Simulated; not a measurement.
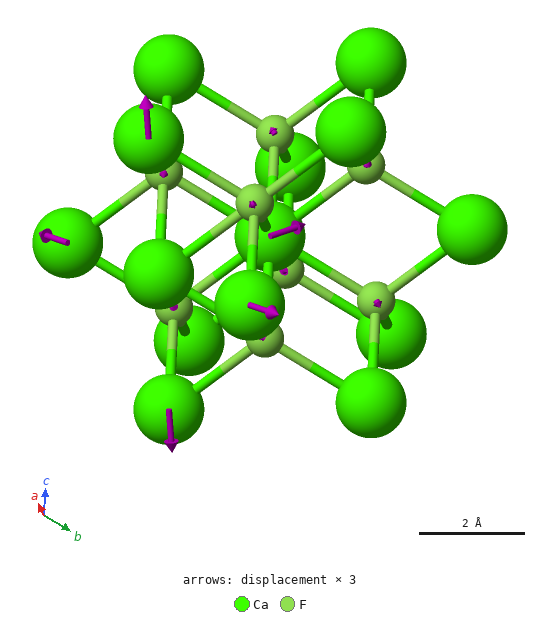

A relaxation of a defect cell of composition Ca17F32. The starting structure is drawn; purple arrows show the displacements, magnified 3 times.

The picture is a ball-and-stick view of the atoms within 4.2 Å of the atom that moves most (axes of the cell of the calculation (origin shifted)), seen from a free direction.

Case: Ca interstitial, charge +0, atoms relaxed at the host's cell.

The calculation used an electronic-structure code, DFT PBE, scalar-relativistic, plane waves, PAW.

Input
```yaml
crystal:
  lattice:
    - [5.5117620964, -5.5117620964, -5.5117620964]
    - [-5.5117620964, -5.5117620964, 5.5117620964]
    - [-5.5117620964, 5.5117620964, -5.5117620964]
  atoms:
    - { symbol: Ca, position: [0.25, 0.75, 0.0] }
    - { symbol: Ca, position: [0.25, 1.0, 0.75] }
    - { symbol: Ca, position: [0.25, 0.25, 0.5] }
    - { symbol: Ca, position: [0.0, 0.75, 0.25] }
    - { symbol: Ca, position: [0.25, 0.5, 0.25] }
    - { symbol: Ca, position: [1.0, 1.0, 1.0] }
    - { symbol: Ca, position: [0.0, 0.25, 0.75] }
    - { symbol: Ca, position: [0.75, 0.75, 0.5] }
    - { symbol: Ca, position: [0.0, 0.5, 0.5] }
    - { symbol: Ca, position: [0.75, 1.0, 0.25] }
    - { symbol: Ca, position: [0.75, 0.25, 0.0] }
    - { symbol: Ca, position: [0.5, 0.75, 0.75] }
    - { symbol: Ca, position: [0.75, 0.5, 0.75] }
    - { symbol: Ca, position: [0.5, 1.0, 0.5] }
    - { symbol: Ca, position: [0.5, 0.25, 0.25] }
    - { symbol: Ca, position: [0.5, 0.5, 0.0] }
    - { symbol: F, position: [0.0, 0.25, 0.5] }
    - { symbol: F, position: [0.0, 0.5, 0.25] }
    - { symbol: F, position: [0.0, 0.75, 0.0] }
    - { symbol: F, position: [0.75, 0.25, 0.75] }
    - { symbol: F, position: [0.0, 0.0, 0.75] }
    - { symbol: F, position: [0.75, 0.5, 0.5] }
    - { symbol: F, position: [0.75, 0.75, 0.25] }
    - { symbol: F, position: [0.5, 0.25, 0.0] }
    - { symbol: F, position: [0.75, 0.0, 0.0] }
    - { symbol: F, position: [0.5, 0.5, 0.75] }
    - { symbol: F, position: [0.5, 0.75, 0.5] }
    - { symbol: F, position: [0.25, 0.25, 0.25] }
    - { symbol: F, position: [0.5, 0.0, 0.25] }
    - { symbol: F, position: [0.25, 0.5, 0.0] }
    - { symbol: F, position: [0.25, 0.75, 0.75] }
    - { symbol: F, position: [0.25, 0.0, 0.5] }
    - { symbol: F, position: [0.5, 0.75, 0.0] }
    - { symbol: F, position: [0.5, 0.0, 0.75] }
    - { symbol: F, position: [0.5, 0.25, 0.5] }
    - { symbol: F, position: [0.25, 0.75, 0.25] }
    - { symbol: F, position: [0.5, 0.5, 0.25] }
    - { symbol: F, position: [0.25, 0.0, 0.0] }
    - { symbol: F, position: [0.25, 0.25, 0.75] }
    - { symbol: F, position: [0.0, 0.75, 0.5] }
    - { symbol: F, position: [0.25, 0.5, 0.5] }
    - { symbol: F, position: [0.0, 0.0, 0.25] }
    - { symbol: F, position: [0.0, 0.25, 0.0] }
    - { symbol: F, position: [0.75, 0.75, 0.75] }
    - { symbol: F, position: [0.0, 0.5, 0.75] }
    - { symbol: F, position: [0.75, 0.0, 0.5] }
    - { symbol: F, position: [0.75, 0.25, 0.25] }
    - { symbol: F, position: [0.75, 0.5, 0.0] }
    - { symbol: Ca, position: [0.5, 0.5, 0.5] }
  host:
    lattice:
      - [0.0, 2.7558810482, 2.7558810482]
      - [2.7558810482, 0.0, 2.7558810482]
      - [2.7558810482, 2.7558810482, 0.0]
    atoms:
      - { symbol: Ca, position: [0.0, 0.0, 0.0] }
      - { symbol: F, position: [0.75, 0.75, 0.75] }
      - { symbol: F, position: [0.25, 0.25, 0.25] }
basis:
  ecutwfc: 420
  xc_grid: 2
kpoints:
  mp_grid: { grid: [2, 2, 2], shift: [0.5, 0.5, 0.5] }
hamiltonian:
  xc: pbe
scf:
  occupations: { method: gaussian, width: 0.01 }
output:
  forces: true
  stress: false
  eigenvalues: true
  charged_corrections:
    defect_position: [0.5, 0.5, 0.5]
    epsilon: [[8.7475, 0.0, 0.0], [0.0, 8.7475, 0.0], [0.0, 0.0, 8.7475]]
  write_density: true
  write_potential: true
  elf: true
  volumetric_format: npy
relax:
  adjacent_minimum: "off"
  f_tol: 0.025
  max_steps: 45
```

Command:
```bash
dft run input.yaml --threads 4 --pin off --max-ram 10240MiB --backend cpu --events-out ev --progress --plain --runs-dir out
```

Atoms of which element are displaced furthest, and by how much?

Answer. Calcium: up to 0.30 Å, against 0.06 Å for fluorine.

Describe the change and its energy.

Answer. After 4 accepted moves (5 points after the start) the energy has fallen by 1.346 eV per cell of the calculation. Largest force component: 1.9 eV/Å at the start, 0.012 eV/Å at the end. The line search rejected the trial step at point 4 of the run, counted from 0. The largest moves, 0.30 Å, are those of Ca3, Ca5, Ca8, Ca12, Ca13 and Ca15. Ca12 goes along [0 1 1]. By element the largest moves are Ca 0.30 Å, F 0.06 Å. The cell doesn't change. Near-neighbour distances that change, for instance: Ca12–Ca49 2.756 → 3.052 Å, Ca12–F26 2.387 → 2.557 Å, Ca12–F25 2.387 → 2.277 Å, Ca14–F27 2.387 → 2.436 Å. Bond angles that change, for instance: Ca5–F27–Ca49 70.5° → 77.0°, Ca5–F27–Ca14 109.5° → 103.0°, Ca12–F34–Ca14 109.5° → 115.7°.

Time and hardware: a run of the PBE relaxation behind this (49 atoms in its input) took 1.7 min of wall time on 4 threads of Arm Neoverse V1, with a peak memory of 1.6 GiB. The machine was shared, so the time is rough. The program was a development build.
